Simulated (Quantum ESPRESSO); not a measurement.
# A series of single points on FeS₂

System: FeS₂ (12 atoms in the cell).
Method: Kohn-Sham DFT of a periodic cell, PBEsol, GBRV 1.5 PBEsol, spin-polarised (Quantum ESPRESSO 7.5).

The 7 runs differ only in the geometry, by an even scaling of the cell at fixed fractional positions. The structure derives from an entry of the Crystallography Open Database.

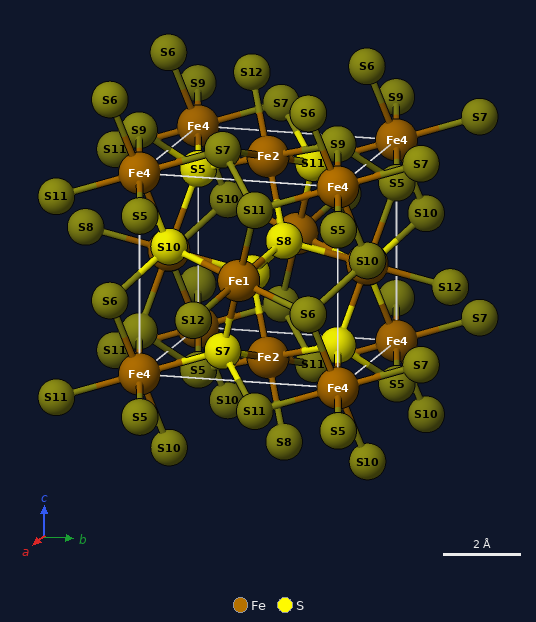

Figure 1. The structure of run 4 (ball-and-stick view of the cell of the calculation, seen slightly off an axis; neighbours outside the cell are drawn fainter; atoms are numbered from 1 in the order of the input). An atom can appear more than once, as a periodic image.

## Input of run 4
```
&CONTROL
  calculation = 'scf'
  prefix = 'pwscf'
  outdir = './tmp'
  pseudo_dir = './pseudo'
  tstress = .true.
  disk_io = 'nowf'
/
&SYSTEM
  ibrav = 0
  nat = 12
  ntyp = 2
  ecutwfc = 56
  ecutrho = 448
  nbnd = 75
  occupations = 'smearing'
  smearing = 'fd'
  degauss = 0.00367493
  nspin = 2
  starting_magnetization(1) = 0.1875
  starting_magnetization(2) = 0
/
&ELECTRONS
  conv_thr = 2.4d-09
  electron_maxstep = 120
  mixing_beta = 0.3
/
ATOMIC_SPECIES
Fe    55.8450 fe_pbesol_v1.5.uspp.F.UPF
S     32.0600 s_pbesol_v1.4.uspp.F.UPF
CELL_PARAMETERS angstrom
   5.4178000000    0.0000000000    0.0000000000
   0.0000000000    5.4178000000    0.0000000000
   0.0000000000    0.0000000000    5.4178000000
ATOMIC_POSITIONS crystal
Fe     0.0000000000    0.5000000000    0.5000000000
Fe     0.5000000000    0.5000000000    0.0000000000
Fe     0.5000000000    0.0000000000    0.5000000000
Fe     0.0000000000    0.0000000000    0.0000000000
S      0.3848200000    0.1151800000    0.8848200000
S      0.1151800000    0.8848200000    0.3848200000
S      0.8848200000    0.3848200000    0.1151800000
S      0.6151800000    0.6151800000    0.6151800000
S      0.6151800000    0.8848200000    0.1151800000
S      0.8848200000    0.1151800000    0.6151800000
S      0.1151800000    0.6151800000    0.8848200000
S      0.3848200000    0.3848200000    0.3848200000
K_POINTS automatic
3 3 3 0 0 0
```

Command:
```bash
OMP_NUM_THREADS=1 mpirun -n 2 pw.x -nk 2 -in pw.in > pw.out
```

Lattice vectors (Å) and fractional positions of run 4:
```
   5.417800    0.000000    0.000000
   0.000000    5.417800    0.000000
   0.000000    0.000000    5.417800
Fe  0.000000  0.500000  0.500000
Fe  0.500000  0.500000  0.000000
Fe  0.500000  0.000000  0.500000
Fe  0.000000  0.000000  0.000000
S   0.384820  0.115180  0.884820
S   0.115180  0.884820  0.384820
S   0.884820  0.384820  0.115180
S   0.615180  0.615180  0.615180
S   0.615180  0.884820  0.115180
S   0.884820  0.115180  0.615180
S   0.115180  0.615180  0.884820
S   0.384820  0.384820  0.384820
```

Run 5 differs from it as follows:
```diff
-   5.4178000000    0.0000000000    0.0000000000
-   0.0000000000    5.4178000000    0.0000000000
-   0.0000000000    0.0000000000    5.4178000000
+   5.4536805159    0.0000000000    0.0000000000
+   0.0000000000    5.4536805159    0.0000000000
+   0.0000000000    0.0000000000    5.4536805159
```

## Results, with one run withheld

```csv
run,volume per atom (Å³),"free energy per atom, from the lowest run given (meV)",pressure (GPa),gap on the mesh (eV)
1,12.457,0.35,2.20,0.58
2,12.722,0.00,−1.67,0.58
3,12.987,5.68,−5.10,0.58
4,13.252,16.69,−8.14,0.58
5,13.517,?,?,?
6,13.782,52.34,−13.18,0.58
7,14.047,75.96,−15.30,0.58
```

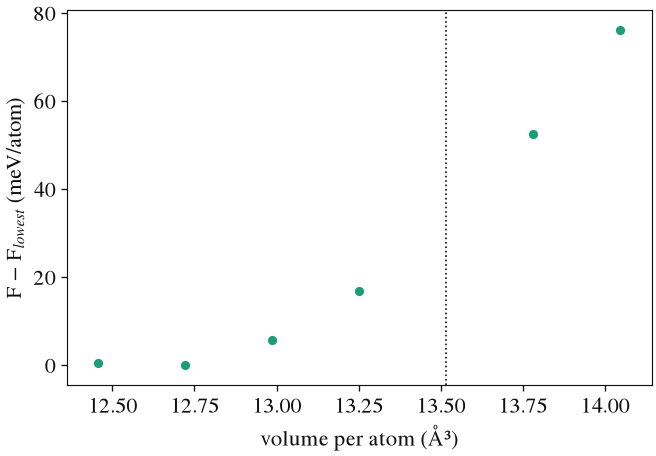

Figure 2. Free energy per atom of the runs given; the dotted line marks run 5.

What should run 5 give?

A cubic polynomial in V^(−2/3) (the Birch–Murnaghan form), fitted to the 6 runs given, misses them by under 0.01 meV per atom. With x = V^(−2/3) − 0.17915 Å⁻², it reads F = 13.57 − 5129.2 x + 4.5763e+05 x² + 1.0017e+06 x³ (meV per atom). At run 5 it gives 32.42 meV per atom, and the run itself gives 32.42. The slope of the fit gives a pressure −dF/dV of −10.83 GPa there, and the run prints −10.82 GPa. The fit has its minimum at 12.603 Å³ per atom, where V d²F/dV² gives 183 GPa. Cell shape and fractional positions are held, so this is the stiffness under even scaling; the relaxed bulk modulus wasn't computed.

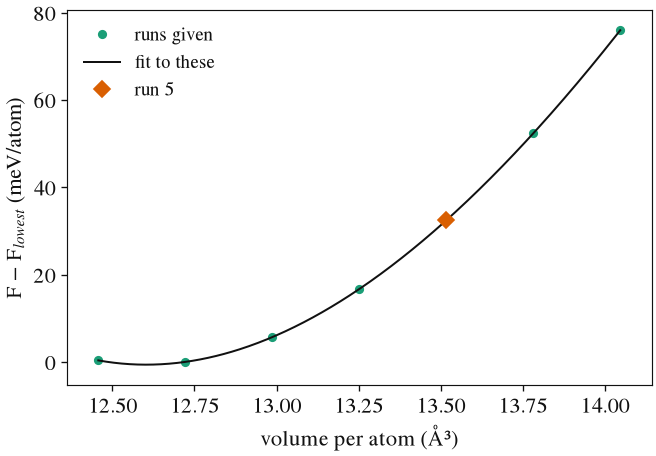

Figure 3. The fit and the withheld run.

## Some lines of the output (run 5)
```
[...]
     total energy              =   -1193.46548441 Ry
     total energy              =   -1193.46779572 Ry
     total energy              =   -1193.46847464 Ry
     total energy              =   -1193.46860938 Ry
     total energy              =   -1193.46862909 Ry
     total energy              =   -1193.46863079 Ry
     total energy              =   -1193.46863208 Ry
     total energy              =   -1193.46863231 Ry
     total energy              =   -1193.46863241 Ry
     the Fermi energy is    12.5403 ev
!    total energy              =   -1193.46863245 Ry
     The total energy is F=E-TS. E is the sum of the following terms:
     Computing stress (Cartesian axis) and pressure
          total   stress  (Ry/bohr**3)                   (kbar)     P=     -108.19
```

Notes: Semilocal DFT without U tends to delocalise the d electrons of such compounds and to underestimate the gap.

Run times: 7 timed runs behind this (PBEsol single point; inputs of 12 atoms) took 71 to 98 s of wall time each (median 88 s), on 2 MPI ranks of Intel Xeon 6975P-C (Granite Rapids). The hosts were shared with other jobs, which can slow a run.
